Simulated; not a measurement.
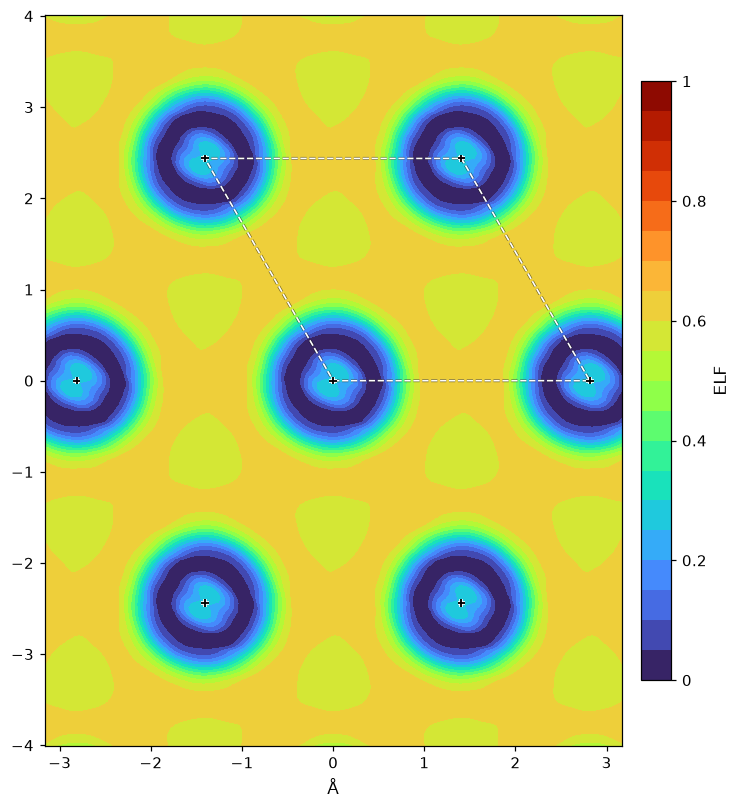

The electron localisation function on a plane through atoms (crosses mark nuclei in the plane).

Theory: DFT PBE+D3(BJ), scalar-relativistic, plane waves, PAW.

Candidates:
A. Zr, a = 3.19 Å, b = 3.19 Å, c = 5.11 Å, α = 90.00°, β = 90.00°, γ = 120.00°. Space group P6₃/mmc.
B. Al, a = 2.81 Å, b = 2.81 Å, c = 9.24 Å, α = 90.00°, β = 90.00°, γ = 120.00°. Space group P6₃/mmc; a cell that goes back to a database of computed crystals (as listed there, or changed since), not necessarily the ambient phase.

Question: Which system is this?

Answer: Candidate B: Al on the (001) plane of the conventional cell, which holds Al. Al–Al (2.81 Å): the ELF peaks at about 0.65 between the atoms.

Of two timed runs behind this (PBE+D3(BJ) cell relaxation), the shorter took 22 s of wall time and the longer 39 s, on 1 to 4 threads of Arm Neoverse V2 or Intel Xeon at 2.7 GHz. Shared hosts; development build.
